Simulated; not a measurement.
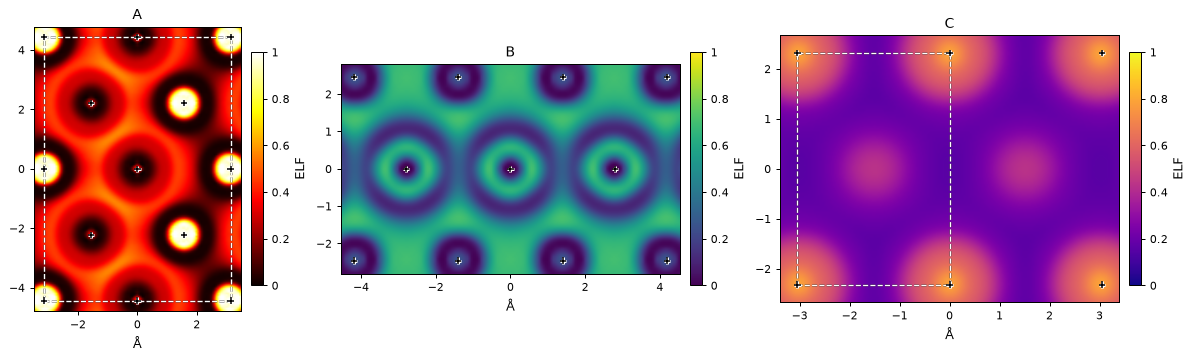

The ELF of 3 systems, each on a plane through atoms (crosses mark nuclei in the plane).

All numbers below come from DFT PBEsol, scalar-relativistic, plane waves, PAW.

System 1: Au, the (100) plane of the conventional cell. Space group P6₃/mmc; changed on purpose from its base cell (strain +0.050 along x and y, -0.050 along z, atoms carried along); computed pressure about −11 GPa in this cell.

System 2: TiAl, the (011) plane of the conventional cell. Space group P4/mmm; a structure from a database of computed crystals, not necessarily the ambient phase; computed without spin polarisation.

System 3: LiGa, the (110) plane of the conventional cell. Space group Fd-3m; changed on purpose from its base cell (volume × 1.06); computed pressure about −2 GPa in this cell.

```
Li Ga
1.0
     6.27646    0.00000    0.00000
     0.00000    6.27646    0.00000
     0.00000    0.00000    6.27646
Li Ga
8 8
Direct
  0.50000 0.00000 0.00000
  0.00000 0.50000 0.00000
  0.00000 0.00000 0.50000
  0.50000 0.50000 0.50000
  0.75000 0.25000 0.25000
  0.25000 0.75000 0.25000
  0.25000 0.25000 0.75000
  0.75000 0.75000 0.75000
  0.00000 0.00000 0.00000
  0.50000 0.50000 0.00000
  0.50000 0.00000 0.50000
  0.00000 0.50000 0.50000
  0.25000 0.25000 0.25000
  0.75000 0.75000 0.25000
  0.75000 0.25000 0.75000
  0.25000 0.75000 0.75000
```

Match each panel to its system.

Panel A is system 3, LiGa: the plane holds Li and Ga. Li–Li (2.72 Å): the ELF is about 0.10 at the midpoint; no localised pair shows between them. Panel B is system 2, TiAl: the plane holds Ti and Al. Ti–Ti (2.79 Å): the ELF is about 0.30 at the midpoint. Panel C is system 1, Au: the plane holds Au. Au–Au (3.04 Å): the ELF is about 0.20 at the midpoint: no localised pair shows between them.

Wall time of the runs: PBEsol single point (2 runs, 2 to 4 atoms), 7.6 to 10 s each on one thread of Arm Neoverse V1; PBEsol cell relaxation (2 atoms), 20 s on one thread of Intel Xeon Platinum 8375C (Ice Lake). Launch command: `dft run input.yaml --threads 1 --pin off --max-ram 2560MiB --backend cpu --events-out ev --progress --plain --runs-dir out`. The times give a sense of scale, and aren't a controlled comparison. The hosts were shared with other jobs. The program was a development build.
